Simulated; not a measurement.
# What a change does: geometry relaxation on WO3

System: WO3 (8 atoms in the cell).
Method of run A: Kohn-Sham DFT of a periodic cell, RPBE, built-in PAW, no spin polarisation.

The structure derives from an entry of the Crystallography Open Database. Text and figures count atoms from 1; the logs count them from 0 in places.

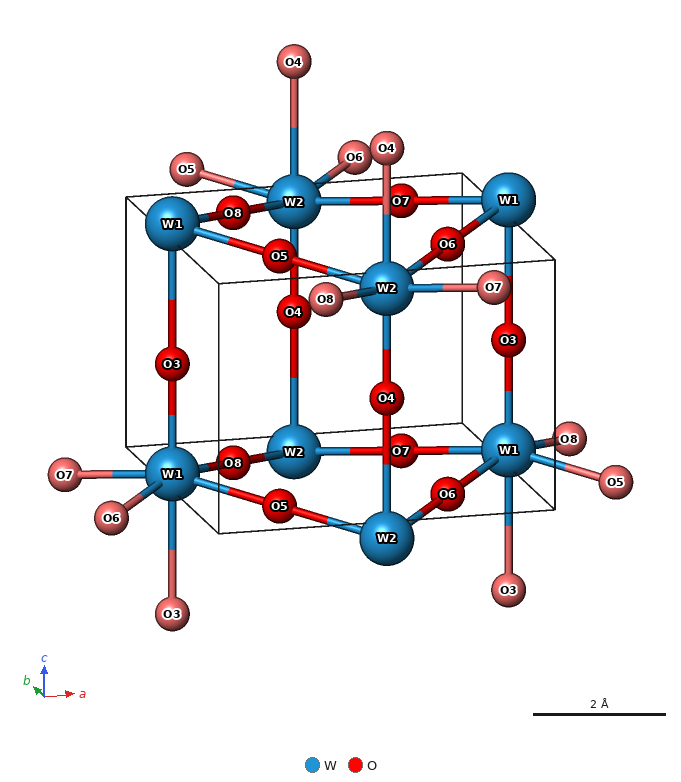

Fig. 1: The structure as given in the input (ball-and-stick view of the cell of the calculation, seen slightly off an axis; neighbours outside the cell are drawn fainter; atoms are numbered from 1 in the order of the input). An atom can appear more than once, as a periodic image. Near neighbours in the periodic cell (some may lie outside the picture): W has 6 O at 1.73 to 2.21 Å; O has 2 W at 1.73 to 2.21 Å.

**Input, run A**
```yaml
crystal:
  lattice:
    - [5.3031, 0.0, 0.0]
    - [0.0, 5.3031, 0.0]
    - [0.0, 0.0, 3.9348]
  atoms:
    - { symbol: W, position: [0.0, 0.5, 0.0664] }
    - { symbol: W, position: [0.5, 0.0, 0.9336] }
    - { symbol: O, position: [0.0, 0.5, 0.506] }
    - { symbol: O, position: [0.5, 0.0, 0.494] }
    - { symbol: O, position: [0.25, 0.25, 0.0] }
    - { symbol: O, position: [0.75, 0.25, 0.0] }
    - { symbol: O, position: [0.75, 0.75, 0.0] }
    - { symbol: O, position: [0.25, 0.75, 0.0] }
hamiltonian:
  xc: rpbe
  pseudopotentials: { kind: paw }
kpoints:
  mp_grid: { grid: [5, 5, 7] }
scf:
  occupations: { method: fermi_dirac, width: 0.05 }
output:
  forces: true
  stress: true
  eigenvalues: true
  write_density: true
  write_potential: true
  elf: true
  volumetric_format: npy
relax:
  f_tol: 0.01
  max_steps: 40
  cell: { stress_tol: 0.05 }
```

Launched with:
```bash
dft run input.yaml --threads 4 --pin off --max-ram 11264MiB --backend cpu --events-out ev --progress --plain --runs-dir out
```

Hardware: 4 threads of Arm Neoverse V2, 24 GiB of memory available, shared host.

**Output, shortened to warnings, some set-up lines, iterations and results (run A)**
```
Basis set: ecut = 420 eV, 2141 PW (Γ), exchange–correlation on 72×72×54 points (8 copies of the dense FFT grid, shifted against one another)
Symmetry: 16 space group operations
k-points: 24 of 175
Initial density: superposition of atomic densities (neutral atoms: chi_scale 0, normalization atom), corrected by the library's trained network
[...]
SCF iter   1: F=—  HF=-24212.828415 eV  |F-HF|=—  |Δ(HF+E_count)|=         —  Δρ=4.51e-3  dr2=1.64e-2  ethr=1.77e-3  ⟨swp⟩=6.1  Hψ=3879  notcnv=0  defer=2
SCF iter   2: F=—  HF=-24212.827807 eV  |F-HF|=—  |Δ(HF+E_count)|=   6.08e-4  Δρ=2.58e-3  dr2=4.63e-3  ethr=2.56e-5  ⟨swp⟩=2.0  Hψ=1562  notcnv=0  defer=22
SCF iter   3: F=—  HF=-24212.828069 eV  |F-HF|=—  |Δ(HF+E_count)|=   2.62e-4  Δρ=1.26e-3  dr2=1.79e-3  ethr=7.23e-6  ⟨swp⟩=2.1  Hψ=1127  notcnv=0  defer=22
SCF iter   4: F=—  HF=-24212.828075 eV  |F-HF|=—  |Δ(HF+E_count)|=   6.24e-6  Δρ=2.38e-4  dr2=9.73e-5  ethr=2.80e-6  ⟨swp⟩=2.1  Hψ=1364  notcnv=0  defer=22
SCF iter   5: F=—  HF=-24212.826956 eV  |F-HF|=—  |Δ(HF+E_count)|=   1.12e-3  Δρ=1.98e-4  dr2=3.45e-5  ethr=1.52e-7  ⟨swp⟩=2.0  Hψ=1494  notcnv=0  defer=22
[... 97 lines ...]
SCF iter   4: F=—  HF=-24213.042234 eV  |F-HF|=—  |Δ(HF+E_count)|=   8.40e-6  Δρ=2.65e-6  dr2=1.48e-9  ethr=3.71e-11  ⟨swp⟩=2.2  Hψ=1531  notcnv=0
SCF iter   5: F=—  HF=-24213.042234 eV  |F-HF|=—  |Δ(HF+E_count)|=   3.76e-7  Δρ=5.52e-7  dr2=2.01e-10  ethr=2.32e-12  ⟨swp⟩=2.0  Hψ=1525  notcnv=0
SCF iter   6: F=-24213.042234 eV  HF=-24213.042234 eV  |F-HF|=7.28e-11  |Δ(HF+E_count)|=   1.37e-9  Δρ=2.18e-7  dr2=5.63e-11  ethr=1.00e-12  ⟨swp⟩=7.5  Hψ=5087  notcnv=0
SCF 13 converged in 6 iterations: F = -24213.042234 eV  dr2 = 5.63e-11
relax step  13: F+E_penalty+E_count = -24213.04223406 eV  Δ(F+E_penalty+E_count) = -9.330e-4 eV  max|allowed force component| = 8.358e-4 eV/Å  Δτ_max = 0.0000 Å  P = -0.001 …
basis re-selected at this cell: Δ(F+E_penalty+E_count) = -9.330e-4 eV, ΔP = +0.002 GPa vs the last step (what re-selecting the basis moved, of the pressure what is left beyond the Pulay correction that the steps carried, after the strain that the cell walked since its last selection, with what the …
SCF converged after 6 iterations
Free energy (F): -24213.042234 eV
Harris-Foulkes:  -24213.042234 eV  (|F-HF|=7.28e-11)
Internal energy: -24213.042122 eV  (E = F + TS)
E sigma→0 (E₀):  -24213.042178 eV
Entropy (-TS):   -0.000113 eV (-0.014 meV/atom)
Fermi energy:    5.739208 eV
--- Per-component energies (eV) ---
  E_band       = -746.846107
  E_kinetic    = 1936.790321
  E_local      = -5653.628194  (includes V_loc(G=0)·N_el)
  E_nonlocal   = 276.736324
  E_hartree    = 2090.754368
  E_xc         = -972.558831
  E_vxc        = -1032.932298  (∫ρ·V_xc dr)
  E_paw        = -18103.667880  (= ΣΔE_a)
  E_vpaw       = -455.335577  (= ΣTr[D̂ρ^β])
  E_aug_tail   = 0.014432  (compensation charges beyond the density's cutoff)
  E_ewald      = -3787.322104
  E_core_change = -0.160556  (= ΣΔE_core)
  E_smearing   = -0.000113  (= −TS)
  E_closure    = 0.000000  (closes the sum)
  Σ components = -24213.042234   (vs F -24213.042234, Δ=0.00e0)
--- Forces (eV/Å), atoms counted from 1 ---
  atom   1  W      0.00000000     0.00000000    -0.00058055
  atom   2  W     -0.00000000     0.00000000     0.00058055
  atom   3  O      0.00000000     0.00000000     0.00083582
  atom   4  O     -0.00000000     0.00000000    -0.00083582
  atom   5  O     -0.00000000    -0.00000000    -0.00000000
  atom   6  O     -0.00000000    -0.00000000     0.00000000
  atom   7  O     -0.00000000    -0.00000000     0.00000000
  atom   8  O     -0.00000000    -0.00000000    -0.00000000
  max |Σ_I F_I| component: 1.08e-19 eV/Å
--- Stress (GPa, compression-positive) ---
       -0.012634      -0.000000      -0.000000
       -0.000000      -0.012634       0.000000
       -0.000000       0.000000       0.023195
  P = ⅓ Tr σ = -0.0007 GPa (-0.007 kbar)
--- Relaxed structure (10 steps of the walk, 10 accepted, 3 SCFs on fresh bases) ---
  F+E_penalty+E_count = -24213.04223406 eV   max|allowed force component| = 8.358e-4 eV/Å   (the final SCF, on the basis selected at the relaxed cell)
  cell:  # Å, volume = 119.2173 Å³
[...]
```

Run B used a changed input.

**The two runs side by side**

| quantity | run A | run B |
| --- | --- | --- |
| outcome | converged | converged |
| free energy per atom (eV) | −3026.6303 | −2985.0540 |
| gap on the mesh (eV) | 0.63 | 0.57 |
| pressure (GPa) | 0.00 | 0.03 |
| volume per atom (Å³) | 14.90 | 13.88 |
| largest force (eV/Å) | 0.001 | 0.000 |
| SCF iterations | 81 | 41 |
| irreducible k-points | 24 | 24 |
| wall time (shared host) | 24 s | 13 s |

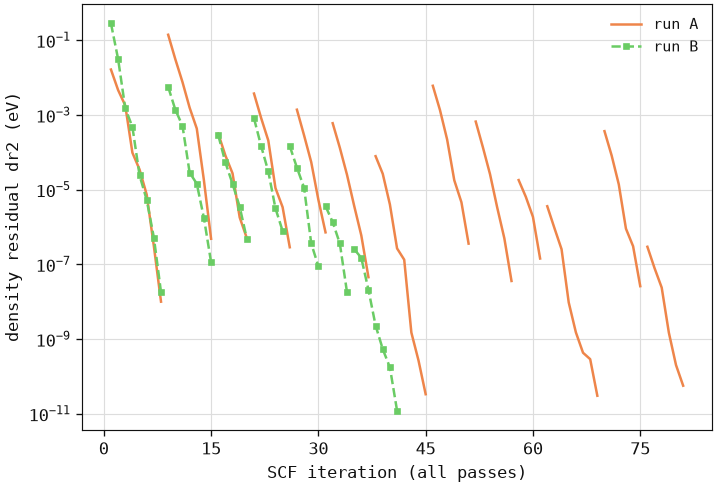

Fig. 2: Convergence of the two runs: density residual dr2 against the SCF iteration. A break in a curve parts two SCF passes. Run A takes 81 iterations in all, and run B takes 41.

What was changed in the input?

The change (lines with − go, lines with + come):
```diff
-  xc: rpbe
+  xc: pbesol
```

The total energies belong to different methods, so their difference says nothing on which is more stable or more accurate. The gap on the mesh goes from 0.63 to 0.57 eV. The volume per atom goes from 14.90 to 13.88 Å³. The functional changes from RPBE to PBEsol. The SCF takes 41 iterations over all geometry steps against 81. On the same kind of shared host run B took about 0.53 times as long.

**Output, shortened to warnings, some set-up lines, iterations and results (run B)**
```
Basis set: ecut = 420 eV, 2141 PW (Γ), exchange–correlation on 72×72×54 points (8 copies of the dense FFT grid, shifted against one another)
Symmetry: 16 space group operations
k-points: 24 of 175
Initial density: superposition of atomic densities (neutral atoms: chi_scale 0, normalization atom), corrected by the library's trained network
[...]
SCF iter   1: F=—  HF=-23880.470607 eV  |F-HF|=—  |Δ(HF+E_count)|=         —  Δρ=1.70e-2  dr2=2.82e-1  ethr=1.77e-3  ⟨swp⟩=6.2  Hψ=3882  notcnv=0  defer=2
SCF iter   2: F=—  HF=-23880.416399 eV  |F-HF|=—  |Δ(HF+E_count)|=   5.42e-2  Δρ=5.59e-3  dr2=3.14e-2  ethr=4.41e-4  ⟨swp⟩=2.0  Hψ=1721  notcnv=0  defer=40
SCF iter   3: F=—  HF=-23880.410423 eV  |F-HF|=—  |Δ(HF+E_count)|=   5.98e-3  Δρ=1.52e-3  dr2=1.51e-3  ethr=4.90e-5  ⟨swp⟩=2.0  Hψ=1503  notcnv=0  defer=40
SCF iter   4: F=—  HF=-23880.410627 eV  |F-HF|=—  |Δ(HF+E_count)|=   2.04e-4  Δρ=6.85e-4  dr2=4.76e-4  ethr=2.36e-6  ⟨swp⟩=2.0  Hψ=1651  notcnv=0  defer=40
SCF iter   5: F=—  HF=-23880.410542 eV  |F-HF|=—  |Δ(HF+E_count)|=   8.49e-5  Δρ=1.68e-4  dr2=2.41e-5  ethr=7.44e-7  ⟨swp⟩=2.0  Hψ=1388  notcnv=0  defer=40
[... 45 lines ...]
SCF iter   5: F=—  HF=-23880.431960 eV  |F-HF|=—  |Δ(HF+E_count)|=   1.37e-9  Δρ=7.05e-7  dr2=5.37e-10  ethr=3.57e-12  ⟨swp⟩=2.0  Hψ=1326  notcnv=0
SCF iter   6: F=—  HF=-23880.431960 eV  |F-HF|=—  |Δ(HF+E_count)|=  3.75e-10  Δρ=3.13e-7  dr2=1.74e-10  ethr=1.00e-12  ⟨swp⟩=2.0  Hψ=1385  notcnv=0
SCF iter   7: F=-23880.431960 eV  HF=-23880.431960 eV  |F-HF|=2.91e-11  |Δ(HF+E_count)|=  2.55e-10  Δρ=8.33e-8  dr2=1.21e-11  ethr=1.00e-12  ⟨swp⟩=7.3  Hψ=4594  notcnv=0
SCF 7 converged in 7 iterations: F = -23880.431960 eV  dr2 = 1.21e-11
relax step   7: F+E_penalty+E_count = -23880.43196049 eV  Δ(F+E_penalty+E_count) = -1.703e-3 eV  max|allowed force component| = 4.751e-4 eV/Å  Δτ_max = 0.0000 Å  P = +0.029 …
basis re-selected at this cell: Δ(F+E_penalty+E_count) = -1.703e-3 eV, ΔP = +0.029 GPa vs the last step (what re-selecting the basis moved, of the pressure what is left beyond the Pulay correction that the steps carried, after the strain that the cell walked since its last selection, with what the …
SCF converged after 7 iterations
Free energy (F): -23880.431960 eV
Harris-Foulkes:  -23880.431960 eV  (|F-HF|=2.91e-11)
Internal energy: -23880.431779 eV  (E = F + TS)
E sigma→0 (E₀):  -23880.431870 eV
Entropy (-TS):   -0.000182 eV (-0.023 meV/atom)
Fermi energy:    6.292538 eV
--- Per-component energies (eV) ---
  E_band       = -709.600526
  E_kinetic    = 1937.402228
  E_local      = -5459.993245  (includes V_loc(G=0)·N_el)
  E_nonlocal   = 290.391479
  E_hartree    = 2008.007379
  E_xc         = -960.090259
  E_vxc        = -1027.885303  (∫ρ·V_xc dr)
  E_paw        = -17784.211943  (= ΣΔE_a)
  E_vpaw       = -465.545192  (= ΣTr[D̂ρ^β])
  E_aug_tail   = 0.014771  (compensation charges beyond the density's cutoff)
  E_ewald      = -3912.607499
  E_core_change = 0.655312  (= ΣΔE_core)
  E_smearing   = -0.000182  (= −TS)
  E_closure    = -0.000000  (closes the sum)
  Σ components = -23880.431960   (vs F -23880.431960, Δ=0.00e0)
--- Forces (eV/Å), atoms counted from 1 ---
  atom   1  W      0.00000000     0.00000000    -0.00047510
  atom   2  W      0.00000000     0.00000000     0.00047510
  atom   3  O      0.00000000     0.00000000     0.00034152
  atom   4  O      0.00000000     0.00000000    -0.00034152
  atom   5  O     -0.00000000     0.00000000     0.00000000
  atom   6  O      0.00000000     0.00000000     0.00000000
  atom   7  O     -0.00000000     0.00000000     0.00000000
  atom   8  O     -0.00000000    -0.00000000    -0.00000000
  max |Σ_I F_I| component: 5.42e-20 eV/Å
--- Stress (GPa, compression-positive) ---
        0.029237       0.000000       0.000000
        0.000000       0.029237       0.000000
        0.000000       0.000000       0.028941
  P = ⅓ Tr σ = 0.0291 GPa (0.291 kbar)
--- Relaxed structure (6 steps of the walk, 6 accepted, 1 SCFs on fresh bases) ---
  F+E_penalty+E_count = -23880.43196049 eV   max|allowed force component| = 4.751e-4 eV/Å   (the final SCF, on the basis selected at the relaxed cell)
  cell:  # Å, volume = 111.0678 Å³
    - [5.314493470225059, 1.9944086389139065e-35, 0.0]
[...]
```

For both runs: Spin–orbit coupling is left out, which matters for W. For run A: Points of doubt noted for this run: forces on files of another functional.
